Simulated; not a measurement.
**Cost and result for the equilibrium volume of CaO**

**What was measured.** The equilibrium volume of CaO (Fm-3m) is reported as 13.91 Å³/atom (a printed reference work). The runs below try to reproduce it.

Symmetry: Fm-3m, No. 225, cubic system. The conventional cell has a = 4.807 Å, b = 4.807 Å, c = 4.807 Å, α = 90.00°, β = 90.00°, γ = 90.00°. Ca (site symmetry m-3m) is surrounded by 6 O at 2.40 Å. O (site symmetry m-3m) has 6 Ca at 2.40 Å as nearest neighbours.

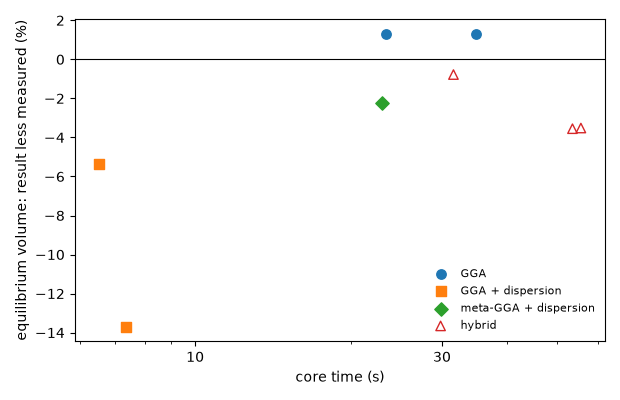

Miss against cost for the timed runs; open symbols mark coarse meshes.

| rung | level | program and potentials | cutoff (eV) | k mesh | smearing | task | core time | chip | equilibrium volume (Å³/atom) | miss | notes |
| --- | --- | --- | --- | --- | --- | --- | --- | --- | --- | --- | --- |
| GGA + dispersion | PBEsol+D3(BJ) | unnamed code, built-in PAW | 420 | 10 × 10 × 10 | fermi-dirac 0.05 | relaxation of cell and atoms | 6.5 s | Arm Neoverse V1 | 13.16 | -5.4 % | potentials made for PBE, which the program adapts in part |
| GGA + dispersion | RPBE+D3(BJ) | unnamed code, built-in PAW | 420 | 10 × 10 × 10 | fermi-dirac 0.05 | relaxation of cell and atoms | 7.3 s | Arm Neoverse V1 | 12.00 | -13.7 % | potentials made for PBE, which the program adapts in part |
| meta-GGA + dispersion | r2SCAN+D3(BJ) | unnamed code, built-in PAW | 500 | 10 × 10 × 10 | fermi-dirac 0.05 | equation of state | 23 s | Arm Neoverse V1 | 13.60 | -2.2 % | potentials made for PBE, which the program adapts in part |
| GGA | PBE | unnamed code, built-in PAW (files of its older set among them) | 930 | 10 × 10 × 10 | fermi-dirac 0.05 | equation of state | 23 s | Arm Neoverse V2 | 14.09 | +1.3 % | - |
| hybrid | PBE0 | unnamed code, built-in PAW | 420 | 5 × 5 × 5 | fermi-dirac 0.05 | relaxation of cell and atoms | 32 s | Arm Neoverse V1 | 13.80 | -0.8 % | coarse mesh; potentials made for PBE, which the program adapts in part |
| GGA | PBE | unnamed code, JTH PAW | 1380 | 10 × 10 × 10 | fermi-dirac 0.05 | equation of state | 35 s | Arm Neoverse V1 | 14.09 | +1.3 % | - |
| hybrid | PBEsol0 | unnamed code, built-in PAW | 420 | 5 × 5 × 5 | fermi-dirac 0.05 | relaxation of cell and atoms | 54 s | Arm Neoverse V1 | 13.42 | -3.5 % | coarse mesh; potentials made for PBE, which the program adapts in part |
| hybrid | HSEsol | unnamed code, built-in PAW | 420 | 5 × 5 × 5 | fermi-dirac 0.05 | relaxation of cell and atoms | 56 s | Arm Neoverse V1 | 13.42 | -3.5 % | coarse mesh; potentials made for PBE, which the program adapts in part |

Times are single runs on shared hosts and different chips, so they are rough; meshes, cutoffs and the tasks' sizes weigh on the time. All rows: no spin polarisation. Smearing widths are in eV. Meshes differ between rows, which moves values too. Meshes are those of the run's cell of 2 atoms unless a note names another. Relaxations stop with up to 0.15 GPa left, so their last digit isn't settled. Misses use the values as printed. Runs on faulty files, with rough fits or with known faults for this quantity aren't shown. No row holds spin-orbit coupling.

By rung: GGA + dispersion 12.00 to 13.16; GGA 14.09; meta-GGA + dispersion 13.60; hybrid on coarse meshes 13.42 to 13.80 (Å³/atom). Measured: 13.91 Å³/atom (a printed reference work). Closest, coarse meshes and atomic bases left aside, is PBE with the program, JTH PAW (+1.3 %). The runs are for a static lattice, while measurements hold temperature and zero-point motion.
